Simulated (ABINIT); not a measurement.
**Ge: geometry relaxation (part 3 of 3)**

Ge (1 atom in the cell); Kohn-Sham DFT of a periodic cell, PBEsol, JTH PAW PBE v2.0, no spin polarisation (ABINIT 10.8.3); cutoff 598.65 eV, 11×11×10 k-mesh, fermi-dirac of 0.05 eV. The structure derives from a Materials Project entry.

Geometry of the input (Å; fractional positions):
```
1.3971  -2.6005  0.0000
1.3971  2.6005  0.0000
0.0000  0.0000  2.6982
Ge 0.5000  0.5000  0.0000
```

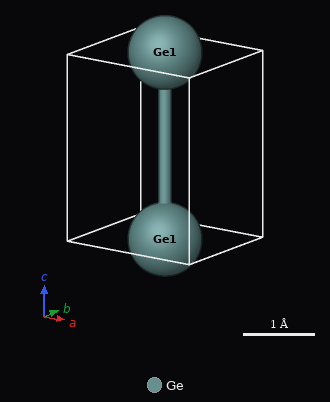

**Figure 1.** The geometry at step 4 of the log (ball-and-stick view of the cell of the calculation, seen slightly off an axis; atoms are numbered from 1 in the order of the input).

### Log, continued
```
--- !ResultsGS
iteration_state: {dtset: 1, itime: 6, icycle: 1, }
comment   : Summary of ground state results
lattice_vectors:
- [  2.6403075,  -4.6703160,   0.0000000, ]
- [  2.6403075,   4.6703160,   0.0000000, ]
- [  0.0000000,   0.0000000,   5.0519374, ]
lattice_lengths: [   5.36499,    5.36499,    5.05194, ]
lattice_angles: [ 90.000,  90.000, 121.038, ] # degrees, (23, 13, 12)
lattice_volume:   1.2459159E+02
convergence: {deltae: -2.180E-11, res2:  4.276E-10, residm:  6.058E-06, diffor: null, }
etotal    :  -9.55507344E+01
entropy   :   0.00000000E+00
fermie    :   3.36471868E-01
cartesian_stress_tensor: # hartree/bohr^3
- [ -5.81356605E-06,   0.00000000E+00,   0.00000000E+00, ]
- [  0.00000000E+00,   7.76231730E-07,   0.00000000E+00, ]
- [  0.00000000E+00,   0.00000000E+00,   2.90682332E-06, ]
pressure_GPa:   2.0894E-02
xred      :
- [  5.0000E-01,   5.0000E-01,   0.0000E+00, Ge]
cartesian_forces: # hartree/bohr
- [ -0.00000000E+00,  -0.00000000E+00,  -0.00000000E+00, ]
force_length_stats: {min:   0.00000000E+00, max:   0.00000000E+00, mean:   0.00000000E+00, }
...

 Integrated electronic density in atomic spheres:
 ------------------------------------------------
 Atom  Sphere_radius  Integrated_density
    1        2.30477         12.23792154

---OUTPUT-----------------------------------------------------------------------

 Cartesian coordinates (xcart) [bohr]
  2.64030752267555E+00  0.00000000000000E+00  0.00000000000000E+00
 Reduced coordinates (xred)
  5.00000000000000E-01  5.00000000000000E-01  0.00000000000000E+00
 Cartesian forces (fcart) [Ha/bohr]; max,rms= 0.00000E+00 0.00000E+00 (free atoms)
 -0.00000000000000E+00 -0.00000000000000E+00 -0.00000000000000E+00
 Gradient of E wrt nuclear positions in reduced coordinates (gred)
 -0.00000000000000E+00  0.00000000000000E+00  0.00000000000000E+00
 Scale of Primitive Cell (acell) [bohr]
  5.36498601982283E+00  5.36498601982283E+00  5.05193741266082E+00
 Real space primitive translations (rprimd) [bohr]
  2.64030752267555E+00 -4.67031596132396E+00  0.00000000000000E+00
  2.64030752267555E+00  4.67031596132396E+00  0.00000000000000E+00
  0.00000000000000E+00  0.00000000000000E+00  5.05193741266082E+00
 Unitary Cell Volume (ucvol) [Bohr^3]=  1.24591591439846E+02
 Angles (23,13,12)= [degrees]
  9.00000000000000E+01  9.00000000000000E+01  1.21037739939161E+02
 Lengths [Bohr]
  5.36498601982283E+00  5.36498601982283E+00  5.05193741266082E+00
 Stress tensor in cartesian coordinates (strten) [Ha/bohr^3]
 -5.81356605386732E-06  0.00000000000000E+00  0.00000000000000E+00
  0.00000000000000E+00  7.76231730195004E-07  0.00000000000000E+00
  0.00000000000000E+00  0.00000000000000E+00  2.90682331951023E-06
 Total energy (etotal) [Ha]= -9.55507343955501E+01

 Difference of energy with previous step (new-old):
           Absolute (Ha)=-3.52885E-06
           Relative     =-3.69317E-08

--- Iteration: ( 7/60) Internal Cycle: (1/1)
--------------------------------------------------------------------------------

---SELF-CONSISTENT-FIELD CONVERGENCE--------------------------------------------

--- !BeginCycle
iteration_state: {dtset: 1, itime: 7, icycle: 1, }
solver: {iscf: 17, nstep: 100, nline: 4, wfoptalg: 10, }
tolerances: {tolvrs: 1.00E-09, }
...

     iter   Etot(hartree)      deltaE(h)  residm     nres2
 ETOT  1  -95.550878678042    -9.555E+01 2.713E+01 8.607E-02
 ETOT  2  -95.550752418525     1.263E-04 2.178E-02 9.777E-03
 ETOT  3  -95.550734719552     1.770E-05 1.228E-03 1.468E-05
 ETOT  4  -95.550735287385    -5.678E-07 2.751E-05 1.743E-05
 ETOT  5  -95.550735268835     1.855E-08 1.568E-05 5.403E-07
 ETOT  6  -95.550735271323    -2.488E-09 4.202E-06 1.074E-07
 ETOT  7  -95.550735270811     5.124E-10 7.827E-06 1.292E-08
 ETOT  8  -95.550735270836    -2.579E-11 7.665E-06 4.267E-10

 At SCF step    8       nres2   =  4.27E-10 < tolvrs=  1.00E-09 =>converged.

 Cartesian components of stress tensor (hartree/bohr^3)
  sigma(1 1)=  3.88643763E-06  sigma(3 2)=  0.00000000E+00
  sigma(2 2)=  1.78672031E-06  sigma(3 1)=  0.00000000E+00
  sigma(3 3)= -2.92014419E-06  sigma(2 1)=  0.00000000E+00

--- !ResultsGS
iteration_state: {dtset: 1, itime: 7, icycle: 1, }
comment   : Summary of ground state results
lattice_vectors:
- [  2.6523763,  -4.6517051,   0.0000000, ]
- [  2.6523763,   4.6517051,   0.0000000, ]
- [  0.0000000,   0.0000000,   5.0515706, ]
lattice_lengths: [   5.35476,    5.35476,    5.05157, ]
lattice_angles: [ 90.000,  90.000, 120.617, ] # degrees, (23, 13, 12)
lattice_volume:   1.2465329E+02
convergence: {deltae: -2.579E-11, res2:  4.267E-10, residm:  7.665E-06, diffor: null, }
etotal    :  -9.55507353E+01
entropy   :   0.00000000E+00
fermie    :   3.36640338E-01
cartesian_stress_tensor: # hartree/bohr^3
- [  3.88643763E-06,   0.00000000E+00,   0.00000000E+00, ]
- [  0.00000000E+00,   1.78672031E-06,   0.00000000E+00, ]
- [  0.00000000E+00,   0.00000000E+00,  -2.92014419E-06, ]
pressure_GPa:  -2.6999E-02
xred      :
- [  5.0000E-01,   5.0000E-01,   0.0000E+00, Ge]
cartesian_forces: # hartree/bohr
- [ -0.00000000E+00,  -0.00000000E+00,  -0.00000000E+00, ]
force_length_stats: {min:   0.00000000E+00, max:   0.00000000E+00, mean:   0.00000000E+00, }
...

 Integrated electronic density in atomic spheres:
 ------------------------------------------------
 Atom  Sphere_radius  Integrated_density
    1        2.30477         12.23575188

---OUTPUT-----------------------------------------------------------------------

 Cartesian coordinates (xcart) [bohr]
  2.65237634129025E+00 -4.44089209850063E-16  0.00000000000000E+00
 Reduced coordinates (xred)
  5.00000000000000E-01  5.00000000000000E-01  0.00000000000000E+00
 Cartesian forces (fcart) [Ha/bohr]; max,rms= 0.00000E+00 0.00000E+00 (free atoms)
 -0.00000000000000E+00 -0.00000000000000E+00 -0.00000000000000E+00
 Gradient of E wrt nuclear positions in reduced coordinates (gred)
 -0.00000000000000E+00  0.00000000000000E+00  0.00000000000000E+00
 Scale of Primitive Cell (acell) [bohr]
  5.35476056320045E+00  5.35476056320045E+00  5.05157059375946E+00
 Real space primitive translations (rprimd) [bohr]
  2.65237634129025E+00 -4.65170511031928E+00  0.00000000000000E+00
  2.65237634129025E+00  4.65170511031928E+00  0.00000000000000E+00
  0.00000000000000E+00  0.00000000000000E+00  5.05157059375946E+00
 Unitary Cell Volume (ucvol) [Bohr^3]=  1.24653289270425E+02
 Angles (23,13,12)= [degrees]
  9.00000000000000E+01  9.00000000000000E+01  1.20616904705760E+02
 Lengths [Bohr]
  5.35476056320045E+00  5.35476056320045E+00  5.05157059375946E+00
 Stress tensor in cartesian coordinates (strten) [Ha/bohr^3]
  3.88643763003793E-06  0.00000000000000E+00  0.00000000000000E+00
  0.00000000000000E+00  1.78672031029073E-06  0.00000000000000E+00
  0.00000000000000E+00  0.00000000000000E+00 -2.92014419130474E-06
 Total energy (etotal) [Ha]= -9.55507352708364E+01

 Difference of energy with previous step (new-old):
           Absolute (Ha)=-8.75286E-07
           Relative     =-9.16043E-09

--- Iteration: ( 8/60) Internal Cycle: (1/1)
--------------------------------------------------------------------------------

---SELF-CONSISTENT-FIELD CONVERGENCE--------------------------------------------

--- !BeginCycle
iteration_state: {dtset: 1, itime: 8, icycle: 1, }
solver: {iscf: 17, nstep: 100, nline: 4, wfoptalg: 10, }
tolerances: {tolvrs: 1.00E-09, }
...

     iter   Etot(hartree)      deltaE(h)  residm     nres2
 ETOT  1  -95.550740998071    -9.555E+01 1.134E+00 2.780E-03
 ETOT  2  -95.550736202342     4.796E-06 3.338E-04 2.964E-04
 ETOT  3  -95.550735561162     6.412E-07 2.559E-05 6.830E-06
 ETOT  4  -95.550735541783     1.938E-08 1.129E-05 5.800E-07
 ETOT  5  -95.550735544719    -2.936E-09 9.861E-06 1.783E-07
 ETOT  6  -95.550735544453     2.660E-10 1.253E-06 3.502E-08
 ETOT  7  -95.550735544396     5.684E-11 2.739E-06 1.028E-09
 ETOT  8  -95.550735544404    -7.745E-12 1.885E-06 2.689E-10

 At SCF step    8       nres2   =  2.69E-10 < tolvrs=  1.00E-09 =>converged.

 Cartesian components of stress tensor (hartree/bohr^3)
  sigma(1 1)= -6.83403435E-08  sigma(3 2)=  0.00000000E+00
  sigma(2 2)= -6.82689989E-07  sigma(3 1)=  0.00000000E+00
  sigma(3 3)=  3.44429103E-07  sigma(2 1)=  0.00000000E+00

--- !ResultsGS
iteration_state: {dtset: 1, itime: 8, icycle: 1, }
comment   : Summary of ground state results
lattice_vectors:
- [  2.6499079,  -4.6525169,   0.0000000, ]
- [  2.6499079,   4.6525169,   0.0000000, ]
- [  0.0000000,   0.0000000,   5.0535923, ]
lattice_lengths: [   5.35424,    5.35424,    5.05359, ]
lattice_angles: [ 90.000,  90.000, 120.671, ] # degrees, (23, 13, 12)
lattice_volume:   1.2460887E+02
convergence: {deltae: -7.745E-12, res2:  2.689E-10, residm:  1.885E-06, diffor: null, }
etotal    :  -9.55507355E+01
entropy   :   0.00000000E+00
fermie    :   3.36838095E-01
cartesian_stress_tensor: # hartree/bohr^3
- [ -6.83403435E-08,   0.00000000E+00,   0.00000000E+00, ]
- [  0.00000000E+00,  -6.82689989E-07,   0.00000000E+00, ]
- [  0.00000000E+00,   0.00000000E+00,   3.44429103E-07, ]
pressure_GPa:   3.9875E-03
xred      :
- [  5.0000E-01,   5.0000E-01,   0.0000E+00, Ge]
cartesian_forces: # hartree/bohr
- [ -0.00000000E+00,  -0.00000000E+00,  -0.00000000E+00, ]
force_length_stats: {min:   0.00000000E+00, max:   0.00000000E+00, mean:   0.00000000E+00, }
...

 Integrated electronic density in atomic spheres:
 ------------------------------------------------
 Atom  Sphere_radius  Integrated_density
    1        2.30477         12.23626239

---OUTPUT-----------------------------------------------------------------------

 Cartesian coordinates (xcart) [bohr]
  2.64990792350187E+00 -4.44089209850063E-16  0.00000000000000E+00
 Reduced coordinates (xred)
  5.00000000000000E-01  5.00000000000000E-01  0.00000000000000E+00
 Cartesian forces (fcart) [Ha/bohr]; max,rms= 0.00000E+00 0.00000E+00 (free atoms)
 -0.00000000000000E+00 -0.00000000000000E+00 -0.00000000000000E+00
 Gradient of E wrt nuclear positions in reduced coordinates (gred)
 -0.00000000000000E+00  0.00000000000000E+00  0.00000000000000E+00
 Scale of Primitive Cell (acell) [bohr]
  5.35424366040553E+00  5.35424366040553E+00  5.05359234249950E+00
 Real space primitive translations (rprimd) [bohr]
  2.64990792350187E+00 -4.65251686423110E+00  0.00000000000000E+00
  2.64990792350187E+00  4.65251686423110E+00  0.00000000000000E+00
  0.00000000000000E+00  0.00000000000000E+00  5.05359234249950E+00
 Unitary Cell Volume (ucvol) [Bohr^3]=  1.24608865280491E+02
 Angles (23,13,12)= [degrees]
  9.00000000000000E+01  9.00000000000000E+01  1.20671403042475E+02
 Lengths [Bohr]
  5.35424366040553E+00  5.35424366040553E+00  5.05359234249950E+00
 Stress tensor in cartesian coordinates (strten) [Ha/bohr^3]
 -6.83403435022822E-08  0.00000000000000E+00  0.00000000000000E+00
  0.00000000000000E+00 -6.82689989449370E-07  0.00000000000000E+00
  0.00000000000000E+00  0.00000000000000E+00  3.44429103439625E-07
 Total energy (etotal) [Ha]= -9.55507355444037E+01

 Difference of energy with previous step (new-old):
           Absolute (Ha)=-2.73567E-07
           Relative     =-2.86306E-09

 At Broyd/MD step   8, gradients are converged :
  max grad (force/stress) = 6.8269E-05 < tolmxf= 1.0000E-04 ha/bohr (free atoms)

================================================================================

 ----iterations are completed or convergence reached----

 Mean square residual over all n,k,spin=   84.132E-11; max=  18.854E-07
 reduced coordinates (array xred) for    1 atoms
       0.500000000000      0.500000000000      0.000000000000
 rms dE/dt=  0.0000E+00; max dE/dt=  0.0000E+00; dE/dt below (all hartree)
    1       0.000000000000      0.000000000000      0.000000000000

 cartesian coordinates (angstrom) at end:
    1      1.40227088315717    -0.00000000000000     0.00000000000000

 cartesian forces (hartree/bohr) at end:
    1     -0.00000000000000    -0.00000000000000    -0.00000000000000
 frms,max,avg= 0.0000000E+00 0.0000000E+00   0.000E+00  0.000E+00  0.000E+00 h/b

 cartesian forces (eV/Angstrom) at end:
    1     -0.00000000000000    -0.00000000000000    -0.00000000000000
 frms,max,avg= 0.0000000E+00 0.0000000E+00   0.000E+00  0.000E+00  0.000E+00 e/A
 length scales=  5.354243660406  5.354243660406  5.053592342500 bohr
              =  2.833343724786  2.833343724786  2.674245899030 angstroms
 Fermi (or HOMO) energy (hartree) =   0.33684   Average Vxc (hartree)=  -0.39094
 Eigenvalues (hartree) for nkpt= 216  k points:
 kpt#   1, nband= 11, wtk=  0.00083, kpt=  0.0000  0.0000  0.0000 (reduced coord)
  -0.57176   -0.56900   -0.56857   -0.56265   -0.56250   -0.15628    0.57617    0.64993
   0.65987    0.70958    0.85765
      occupation numbers for kpt#   1
   2.00000    2.00000    2.00000    2.00000    2.00000    2.00000    0.00000    0.00000
   0.00000    0.00000    0.00000
 prteigrs : prtvol=0 or 1, do not print more k-points.

--- !EnergyTerms
iteration_state     : {dtset: 1, itime: 8, icycle: 1, }
comment             : Components of total free energy in Hartree
kinetic             :  6.51747666478132E+00
hartree             :  1.71804911734283E+01
xc                  : -2.29847805579274E+00
Ewald energy        : -5.61201081820924E+01
psp_core            :  2.27659332397458E+00
local_psp           : -6.08187555352828E+01
PAW spherical_terms : -2.28779034737215E+00
internal            : -9.55505709583559E+01
'-kT*entropy'       : -1.58127124660549E-04
total_energy        : -9.55507290854805E+01
total_energy_eV     : -2.60006779523010E+03
...

--- !EnergyTermsDC
iteration_state     : {dtset: 1, itime: 8, icycle: 1, }
comment             : '"Double-counting" decomposition of free energy'
band_energy         : -5.11908215988219E+00
Ewald energy        : -5.61201081820924E+01
psp_core            :  2.27659332397458E+00
xc_dc               : -1.65708323182552E+01
PAW spherical_terms : -2.00171480810239E+01
internal            : -9.55505774172791E+01
'-kT*entropy'       : -1.58127124660549E-04
total_energy_dc     : -9.55507355444037E+01
total_energy_dc_eV  : -2.60006797098636E+03
...

--- !EnergyTermsWithPAWCore
iteration_state     : {dtset: 1, itime: 8, icycle: 1, }
comment             : 'Components of total free energy, including PAW core contributions'
Total energy        : -2.09746893066828E+03
Total energy DC     : -2.09746893712720E+03
Total energy (eV)   : -5.70750372113592E+04
Total energy DC (eV): -5.70750373871155E+04
...

 Cartesian components of stress tensor (hartree/bohr^3)
  sigma(1 1)= -6.83403435E-08  sigma(3 2)=  0.00000000E+00
  sigma(2 2)= -6.82689989E-07  sigma(3 1)=  0.00000000E+00
  sigma(3 3)=  3.44429103E-07  sigma(2 1)=  0.00000000E+00

-Cartesian components of stress tensor (GPa)         [Pressure=  3.9875E-03 GPa]
- sigma(1 1)= -2.01064232E-03  sigma(3 2)=  0.00000000E+00
- sigma(2 2)= -2.00854329E-02  sigma(3 1)=  0.00000000E+00
- sigma(3 3)=  1.01334541E-02  sigma(2 1)=  0.00000000E+00

== END DATASET(S) ==============================================================
================================================================================

 -outvars: echo values of variables after computation  --------
            acell      5.3542436604E+00  5.3542436604E+00  5.0535923425E+00 Bohr
           etotal     -9.5550735544E+01
            fcart     -0.0000000000E+00 -0.0000000000E+00 -0.0000000000E+00
            rprim      4.9491732009E-01 -8.6894007059E-01  0.0000000000E+00
                       4.9491732009E-01  8.6894007059E-01  0.0000000000E+00
                       0.0000000000E+00  0.0000000000E+00  1.0000000000E+00
           strten     -6.8340343502E-08 -6.8268998945E-07  3.4442910344E-07
                       0.0000000000E+00  0.0000000000E+00  0.0000000000E+00
           xangst      1.4022708832E+00 -2.3500188930E-16  0.0000000000E+00
             xred      5.0000000000E-01  5.0000000000E-01  0.0000000000E+00
 Calculation completed.
```

### Trajectory as extended XYZ (Å, eV, eV/Å), 8 frames, from step=0 to step=7
```
1
Lattice="1.3971 -2.6005 0.0000 1.3971 2.6005 0.0000 0.0000 0.0000 2.6982" Properties=species:S:1:pos:R:3:forces:R:3 step=0 energy=-2600.04900
Ge    1.3971    0.0000    0.0000    0.0000   0.0000   0.0000
1
Lattice="1.3937 -2.5856 0.0000 1.3937 2.5856 0.0000 0.0000 0.0000 2.6886" Properties=species:S:1:pos:R:3:forces:R:3 step=1 energy=-2600.05463
Ge    1.3937    0.0000    0.0000    0.0000   0.0000   0.0000
1
Lattice="1.3855 -2.4988 0.0000 1.3855 2.4988 0.0000 0.0000 0.0000 2.6531" Properties=species:S:1:pos:R:3:forces:R:3 step=2 energy=-2600.06712
Ge    1.3855    0.0000    0.0000    0.0000   0.0000   0.0000
1
Lattice="1.3886 -2.4928 0.0000 1.3886 2.4928 0.0000 0.0000 0.0000 2.6637" Properties=species:S:1:pos:R:3:forces:R:3 step=3 energy=-2600.06761
Ge    1.3886    0.0000    0.0000    0.0000   0.0000   0.0000
1
Lattice="1.3939 -2.4830 0.0000 1.3939 2.4830 0.0000 0.0000 0.0000 2.6693" Properties=species:S:1:pos:R:3:forces:R:3 step=4 energy=-2600.06784
Ge    1.3939    0.0000    0.0000    0.0000   0.0000   0.0000
1
Lattice="1.3972 -2.4714 0.0000 1.3972 2.4714 0.0000 0.0000 0.0000 2.6734" Properties=species:S:1:pos:R:3:forces:R:3 step=5 energy=-2600.06794
Ge    1.3972    0.0000    0.0000    0.0000   0.0000   0.0000
1
Lattice="1.4036 -2.4616 0.0000 1.4036 2.4616 0.0000 0.0000 0.0000 2.6732" Properties=species:S:1:pos:R:3:forces:R:3 step=6 energy=-2600.06796
Ge    1.4036    0.0000    0.0000    0.0000   0.0000   0.0000
1
Lattice="1.4023 -2.4620 0.0000 1.4023 2.4620 0.0000 0.0000 0.0000 2.6742" Properties=species:S:1:pos:R:3:forces:R:3 step=7 energy=-2600.06797
Ge    1.4023    0.0000    0.0000    0.0000   0.0000   0.0000
```

Time and hardware: the PBEsol cell relaxation behind this took 4.9 min on one thread of Arm Neoverse V2. Command: `abinit run.abi > log 2>&1`. The host was shared, so the time is rough.
